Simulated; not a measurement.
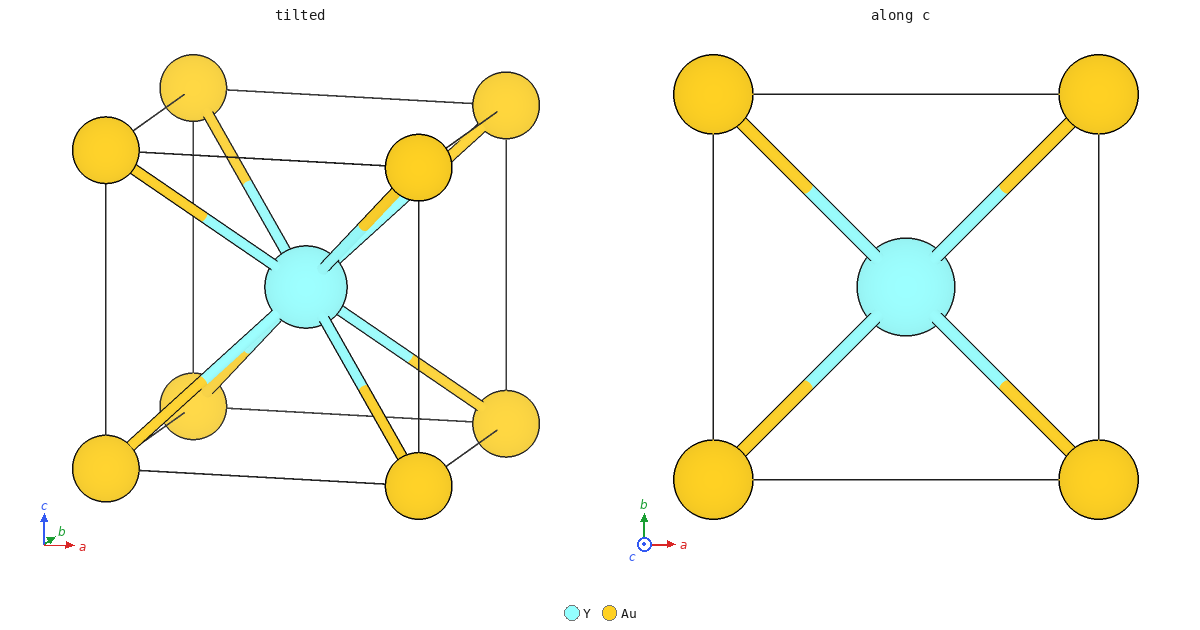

A ball-and-stick rendering, viewed slightly off an axis and along the c axis. The box is the conventional unit cell; atoms on or close to its faces, edges and corners are drawn wherever they repeat. Cell: a = 3.60 Å, b = 3.60 Å, c = 3.60 Å, α = 90.00°, β = 90.00°, γ = 90.00°.

The initial geometry was a structure as deposited in the Crystallography Open Database. Earlier steps of the study may have refined or changed the cell and positions. It went into a calculation with the program.

**Explain the picture.**

The formula is YAu. Space group: Pm-3m (No. 221). Lattice: primitive cubic. It adopts the structure known as caesium chloride (CsCl, B2) type. One cell contains 1 Y, 1 Au, 2 atoms in all. Each Y is bonded to eight Au in a cubic arrangement at about 3.1 Å. Around each Au lie eight Y in a cubic arrangement at about 3.1 Å. The bonds build a three-dimensional framework.

Computational set-up: DFT PBEsol, scalar-relativistic, plane waves, PAW, a cutoff energy of 420 eV, the zone sampled with 12×12×12 points, Gaussian smearing of 0.1 eV, no spin polarisation.

**Is it conducting or gapped at this level?**

No gap: in this calculation bands cross the Fermi level.

**How charged are the atoms, by the Bader scheme?**

Y +1.62 e; Au -1.62 e.

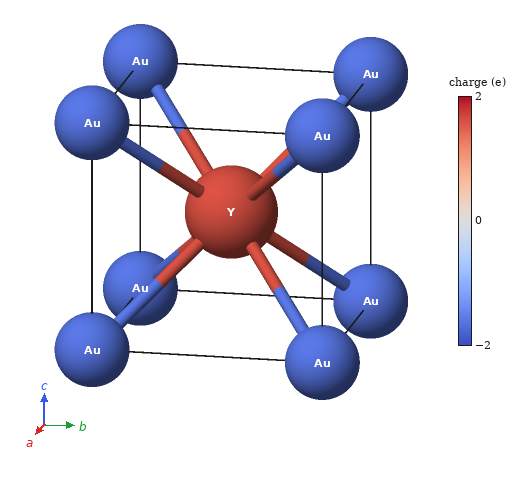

The atoms coloured by those charges. The run's cell of 2 atoms is drawn.

**Are forces and stress small enough to call this relaxed?**

No. All forces vanish to within 0.01 eV/Å. The pressure is -4.0 GPa, so the cell would contract.

Run time: the PBEsol single point behind this (2 atoms in its input) took 53 s (wall time) on one thread of Intel Xeon at 2.5 GHz (Skylake/Cascade Lake), with a peak memory of 0.42 GiB. Launch command: `dft run input.yaml --threads 1 --pin off --max-ram 2560MiB --backend cpu --events-out ev --progress --plain --runs-dir out`. The host was shared, and the program was a development build.
